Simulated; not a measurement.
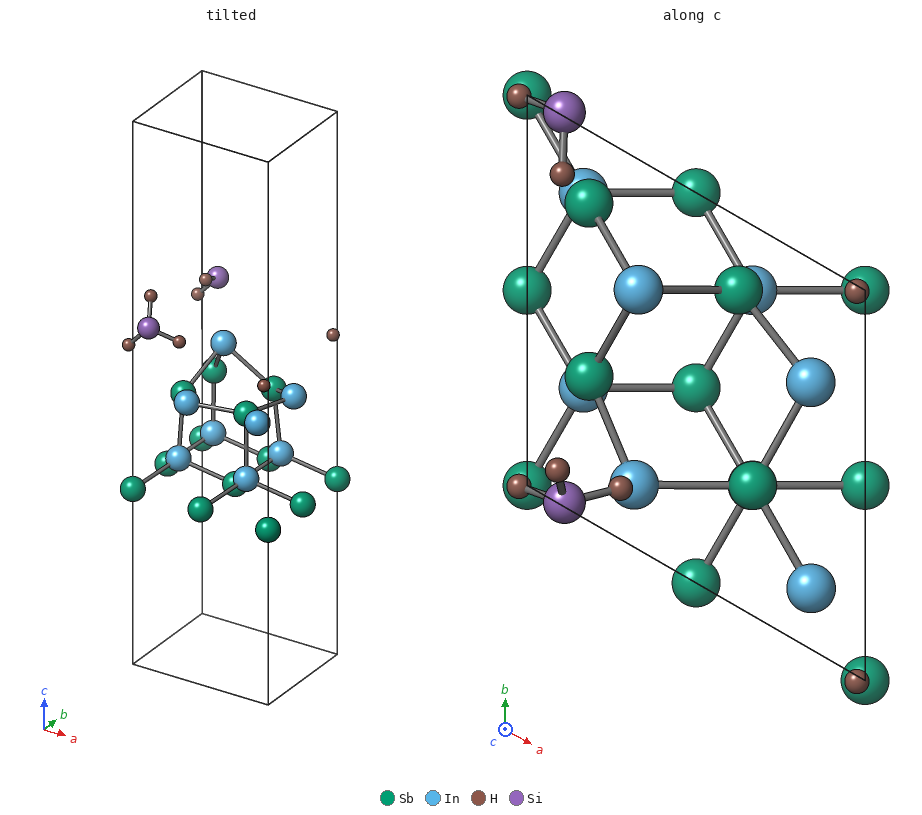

Structure drawing (ball-and-stick), viewed slightly off an axis and along the c axis. The simulation cell is drawn as a box. Cell: a = 9.259 Å, b = 9.259 Å, c = 25.008 Å, α = 90.00°, β = 90.00°, γ = 120.00°.

Chemical formula In₈SiSb₈H₄. The cell comprises 1 formula unit: 8 In, 1 Si, 8 Sb, 4 H. Around each H lies one Si at about 1.5 Å. The coordination shell of Si holds four H in a tetrahedral arrangement at about 1.5 Å.

The cell started as a structure as deposited in the Crystallography Open Database, from which, or from its relaxed cell, a slab was cut and an adsorbate added. The atoms were relaxed in a fixed cell with DFT PBE+D3(BJ), scalar-relativistic, plane waves, PAW, but for eight held in place.

The PBE+D3(BJ) relaxation behind this (21 atoms in its input) took 16 min on 4 threads of Arm Neoverse V2, with a peak memory of 4.9 GiB. The host was shared with other jobs. The program was a development build.
